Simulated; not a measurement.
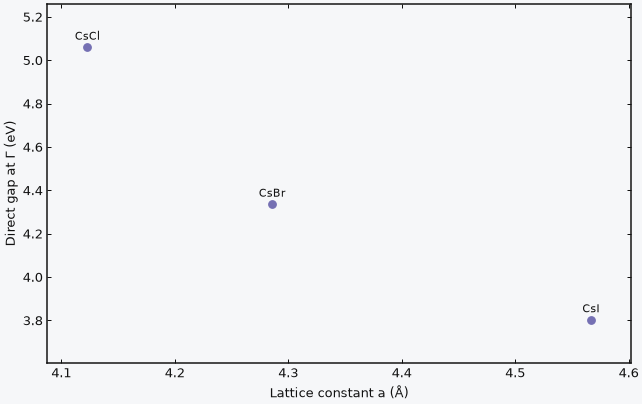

Direct gap at Γ, for three CsCl-type crystals against the lattice constant, each in its database cell. All by LAPW with PBEsol, without spin-orbit coupling, no moments; potentials: all-electron LAPW.

**How does the value at Γ change from Cl to I?**

CsCl 5.06, CsBr 4.34 and CsI 3.80 eV: it falls at each step to the heavier element.

```csv
compound,a (Å),k mesh,Γ (eV),smallest gap found (eV)
CsCl,4.123,6×6×6,5.06,5.06
CsBr,4.286,6×6×6,4.34,4.34
CsI,4.567,6×6×6,3.80,3.72
```

LDA, GGA and most meta-GGA functionals understate gaps. Spin-orbit coupling is left out, which matters for Cs, I and Br. In CsI the smallest gap is indirect or lies off these points.

Run times: 3 timed runs behind this (inputs of 2 atoms) took 3.4 to 8.9 s of wall time each, on one thread of Intel Xeon Platinum 8488C (Sapphire Rapids), where recorded. Some hosts were shared with other jobs. The program was a development build.
